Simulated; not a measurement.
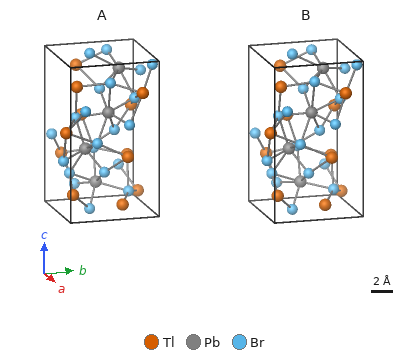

Two geometries of solid Tl₃PbBr₅ (set up in P4_1), drawn at one scale. One is the start of a relaxation, the other its converged end. Style: ball-and-stick. Shown: the cell of the calculation, slightly off an axis.

Theory: DFT, PBE, plane-wave PAW, default files, scalar-relativistic. Settings: plane-wave cutoff 420 eV; k-point mesh 3 × 3 × 2; occupations fermi dirac; smearing width 0.02 eV; no spin polarisation; atoms relaxed in a fixed cell; force threshold 0.02 eV/Å; at most 60 steps.

Q: Which geometry has the lower energy?

A: Structure A is the relaxed one. The energy falls by 1.377 eV per cell of the calculation in 5 accepted moves (6 points after the start). The largest force component goes from 0.54 to 0.011 eV/Å. 1 step only repeated the SCF at the same geometry. The largest moves, 0.22 Å, are those of Br atoms. By element the largest moves are Br 0.22 Å, Tl 0.15 Å, Pb 0.08 Å. The cell doesn't change. Some distances before and after: Br–Tl 3.499 → 3.242 Å, Br–Tl 3.309 → 3.549 Å, Br–Tl 3.186 → 3.394 Å, Br–Tl 3.326 → 3.534 Å. Bond angles that change, for instance: Br–Pb–Br 70.6° → 78.1°, Tl–Br–Tl 176.0° → 172.0°, Tl–Br–Pb 92.0° → 95.8°. The space group stays P4_1 (No. 76). Cost: 4.6 min on 4 threads of Arm Neoverse V2, with other jobs on the host, peak memory 5.5 GiB.
